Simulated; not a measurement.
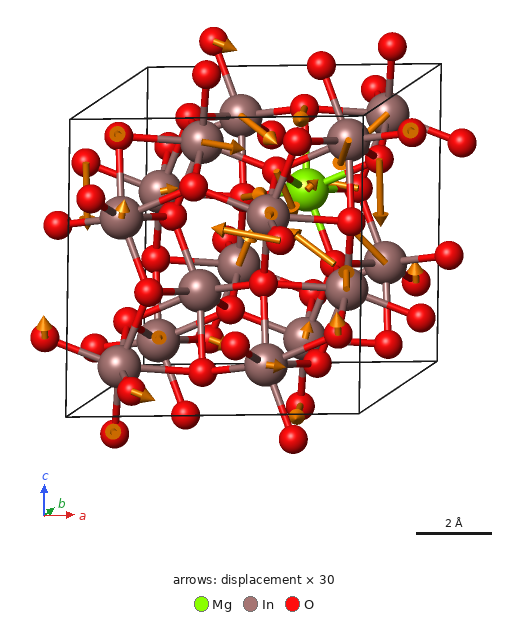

A relaxation of a defect cell of composition MgIn15O24. The starting structure is drawn; orange arrows show the displacements, magnified 30 times.

A ball-and-stick model of the cell of the calculation, seen slightly off an axis.

Theory: DFT PBE, scalar-relativistic, plane waves, PAW. Set-up: plane-wave cutoff 420 eV; k-point mesh 2 × 2 × 2; occupations gaussian; smearing width 0.02 eV; mesh shifted by (0.5, 0.5, 0.5); collinear spin; atoms relaxed in a fixed cell; force threshold 0.03 eV/Å; at most 40 steps.

**What did the optimiser do to the structure, and how much energy did it gain?**

Over 3 geometry steps the energy falls by 0.123 eV per cell of the calculation. Largest force component: 0.59 eV/Å at the start, 0.015 eV/Å at the end. An In atom moves most: 0.066 Å along [−1 −1 −1]. Largest moves by element: In 0.066 Å, O 0.065 Å, Mg 0.015 Å. The cell doesn't change. Among the contacts that change: Mg–O 2.156 → 2.115 Å, In–O 2.288 → 2.328 Å, Mg–O 2.288 → 2.250 Å, In–O 2.156 → 2.180 Å. Among the angles between lasting bonds that change: Mg–O–In 131.4° → 134.7°, In–O–In 131.4° → 128.6°, O–In–O 104.6° → 102.2°.

Limits of the set-up: the periodic images lie only 8.1 Å apart, so the values are limited by the cell's size.

Run time: the PBE relaxation behind this (40 atoms in its input) took 71 s on 8 threads of Arm Neoverse V2, with a peak memory of 2.4 GiB. Command: `dft run input.yaml --threads 8 --pin off --max-ram 16384MiB --backend cpu --events-out ev --progress --plain --runs-dir out`. The host was shared with other jobs. The program was a development build.
